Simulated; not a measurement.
System: CrAgSe₂, space group R3m (No. 160).

Starting cell:
```
CELL_PARAMETERS angstrom
1.86277 1.07547 6.91225
-1.86277 1.07547 6.91225
0.00000 -2.15094 6.91225
ATOMIC_POSITIONS crystal
Cr 0.99573 0.99573 0.99573
Ag 0.14511 0.14511 0.14511
Se 0.26684 0.26684 0.26684
Se 0.72931 0.72931 0.72931
```

One of the inputs:
```
crystal:
  lattice:
    - [1.8627656527, 1.075468251, 6.9122548194]
    - [-1.8627656527, 1.075468251, 6.9122548194]
    - [0.0, -2.1509365021, 6.9122548194]
  atoms:
    - { symbol: Cr, position: [-0.0042660033, -0.0042660033, -0.0042660033] }
    - { symbol: Ag, position: [0.1451087529, 0.1451087529, 0.1451087529] }
    - { symbol: Se, position: [0.266843718, 0.266843718, 0.266843718] }
    - { symbol: Se, position: [0.7293135324, 0.7293135324, 0.7293135324] }
basis:
  ecutwfc: 420
  ecutrho_ratio: 4
kpoints:
  mp_grid: { grid: [10, 10, 10] }
hamiltonian:
  xc: pbesol
scf:
  occupations: { method: gaussian, width: 0.05 }
output:
  forces: true
  stress: true
  eigenvalues: true
```

Command:
```bash
dft run input.yaml --threads 4 --pin off --max-ram 9216MiB --backend cpu --events-out ev --progress --plain --runs-dir out
```

Method: plane-wave density functional theory, PAW datasets, Gaussian smearing 0.05 eV: magnetic starts at the geometry given; energies counted from the first row's state on a like mesh; signs (u up, d down) over the magnetic atoms in order. Level: PBEsol, collinear spin.

- PAW set: soft_2
- wave cutoff: 420 eV
- k mesh of first row: 10×10×10

Key: 1 = ferromagnetic (signs u); 2 = no spin polarisation; 3 = small parallel starting moments (signs u).

What does the calculation give for the energy relative to the first start of each magnetic start?

Among these starts the lowest are no. 1 and no. 3, which are equal within what the calculation resolves; no. 2 is 311 meV/atom higher.

```tsv
magnetic start	energy relative to the first start (meV/atom)	largest moment (μB)	pressure (GPa)	gap on the k mesh (eV)
no. 1	0	2.797	-1.87	0.309
no. 2	311	0.000	-6.81	0.000
no. 3	0	2.797	-1.87	0.308
```

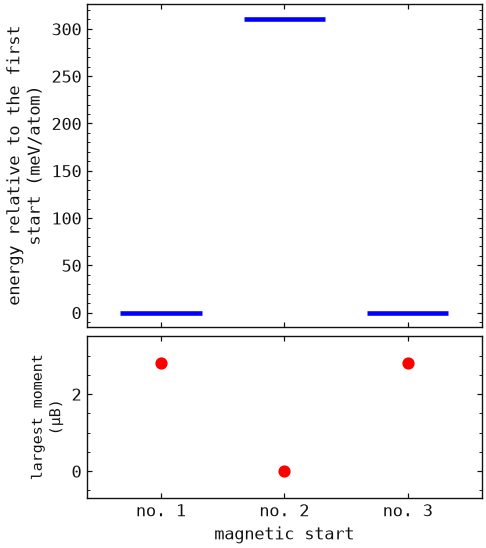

Wall times with 4 atoms in the input, where recorded: PBEsol single point (2 runs), 7.9 to 26 s each; PBEsol fixed-volume relaxation, 80 s. They ran on 4 threads of Intel Xeon Platinum 8259CL (Skylake/Cascade Lake). This isn't a like-for-like benchmark. The hosts were shared, so the times are rough. The program was a development build.
